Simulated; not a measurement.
# Calculations on NbN

Part 1: Vibrations

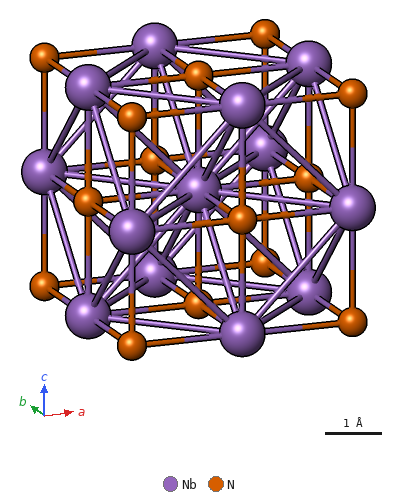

Lattice vibrations of crystalline NbN relaxed at 25 GPa, at the zone centre. A ball-and-stick model of the conventional cell (4 times the calculation's cell), seen slightly off an axis. Lengths and directions refer to the drawn axes.

All numbers below come from an electronic-structure code, DFT LDA, scalar-relativistic, plane waves, PAW. Set-up: plane-wave cutoff 420 eV; k-point mesh 16 × 16 × 16; occupations fermi dirac; smearing width 0.15 eV; target pressure 25 GPa; no spin polarisation.

The frequencies depend somewhat on the k-mesh and the smearing.

> Which optical modes does it have, at what frequencies, and is it stable there?

The calculation's cell holds 2 atoms, so there are 3 optical modes, in 1 level. The optical modes span T₁u. No level is unstable.

```tsv
level	symmetry	frequency (cm⁻¹)	activity
1	T₁u	500	infrared-active
```

In this calculation the crystal has no gap, so free carriers would screen its infrared response.

The modes drawn as arrows (one member of each degenerate set):

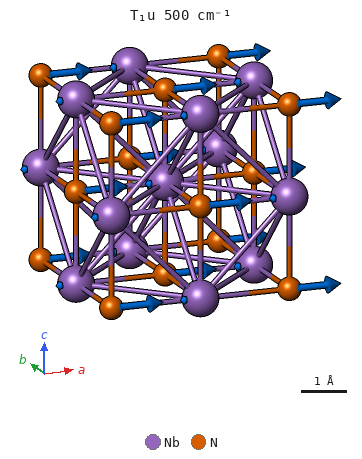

Part 2: One mode

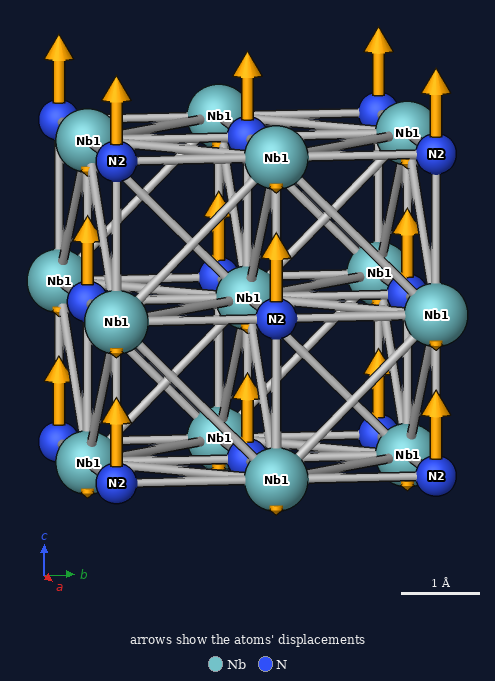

One vibrational mode of solid NbN relaxed at 50 GPa at the zone centre. The orange arrows are the displacements of the atoms (eigenvector over the root of the mass), of arbitrary overall length and sign. Style: ball-and-stick. Shown: the conventional cell (4 times the calculation's cell), slightly off an axis. Lengths and directions refer to the drawn axes.

Level of theory: DFT PBEsol, scalar-relativistic, plane waves, PAW. (plane-wave cutoff 420 eV; k-point mesh 18 × 18 × 18; occupations fermi dirac; smearing width 0.15 eV; target pressure 50 GPa; no spin polarisation)

The frequencies depend somewhat on the k-mesh and the smearing.

### Describe the mode and give its frequency.

This is the T₁u mode (triply degenerate; one member of the set is drawn) at 68.4 meV, the only optical level, infrared-active by symmetry. The N sublattice moves against the Nb sublattice, along c; it stretches short N–Nb bonds (2.11 Å); the kinetic energy is shared as N 87 %, Nb 13 %. In this calculation the crystal has no gap, so free carriers would screen its infrared response.

Part 3: Softest mode

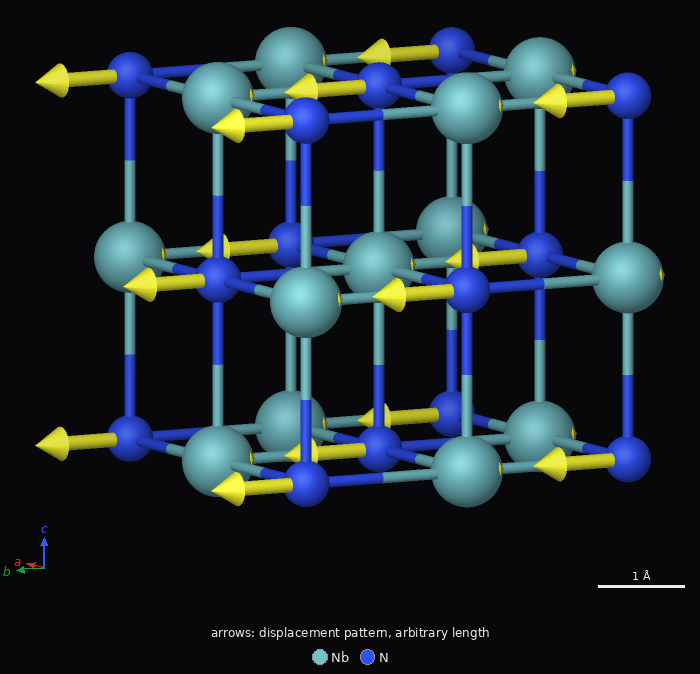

The lowest optical mode of a crystal of NbN relaxed at 12 GPa, space group Fm-3m (No. 225), at the zone centre. The yellow arrows give the relative displacements of the atoms. Style: ball-and-stick. Shown: the conventional cell (4 times the calculation's cell), from a free direction. Lengths and directions refer to the drawn axes.

All numbers below come from an electronic-structure code, DFT LDA, scalar-relativistic, plane waves, PAW. (plane-wave cutoff 420 eV; k-point mesh 16 × 16 × 16; occupations fermi dirac; smearing width 0.15 eV; target pressure 12 GPa; no spin polarisation)

The frequencies depend somewhat on the k-mesh and the smearing.

Question: Is this crystal at a minimum with respect to the drawn distortion?

Answer: Yes: this softest mode has a real frequency, and so have all others here. That speaks for this wave vector alone: the rest of the zone isn't judged here. This is the T₁u mode (triply degenerate; one member of the set is drawn) at 462 cm⁻¹, the only optical level, infrared-active by symmetry. The N sublattice moves against the Nb sublattice, along b; it stretches short N–Nb bonds (2.16 Å); the kinetic energy is shared as N 87 %, Nb 13 %. In this calculation the crystal has no gap, so free carriers would screen its infrared response.

Wall-clock times: LDA phonon run (2 runs), 15 to 31 s each; PBEsol phonon run, 44 s. They ran on one thread of various AMD EPYC and Intel Xeon processors. Launch command: `dft run input.yaml --threads 1 --pin off --max-ram 3072MiB --backend cpu --events-out ev --progress --plain --runs-dir out`. Each time covers all that its run computed. The hosts were shared, so the times are rough. The program was a development build.
